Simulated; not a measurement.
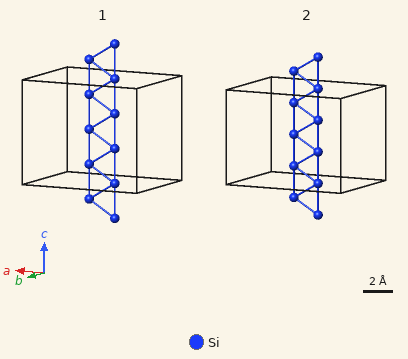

Two geometries of a wire of composition Si, drawn at one scale. One is the start of a relaxation, the other its converged end. A ball-and-stick model of the 3 repeat of the cell, with the vacuum cut short, seen from a free direction.

Method: DFT PBE, scalar-relativistic, plane waves, PAW. Set-up: plane-wave cutoff 420 eV; k-point mesh 1 × 1 × 28; occupations gaussian; smearing width 0.05 eV; collinear spin; cell relaxed at fixed a, b, alpha, beta, gamma; force threshold 0.01 eV/Å; at most 45 steps.

Which geometry has the lower energy?

Answer. Structure 1 is the relaxed one. Case: strip chain of atoms. The largest moves relative to the structure's centre, 0.062 Å, are those of Si atoms. Along the periodic axis the drawn cell goes c 6.778 → 7.490 Å (+10.5 %). Near-neighbour distances that change, for instance: Si–Si 2.259 → 2.497 Å, Si–Si 2.226 → 2.393 Å. After 11 accepted moves (15 points after the start) the energy has fallen by 0.523 eV per cell of the calculation. The largest force component goes from 3 to 0.00054 eV/Å. The line search rejected the trial steps at points 5, 11, 12 of the run, counted from 0. At 1 point the geometry stayed and the basis and grid were re-selected for the new cell (energy shift of 1.7 meV per cell of the calculation at most each time). The program noted that the starting moments weren't kept. The run took 71 s on 2 threads of Arm Neoverse V1 (shared host), peak memory 0.48 GiB.

Limits of the set-up: the k-point mesh may be coarse for a cell with partly filled bands.
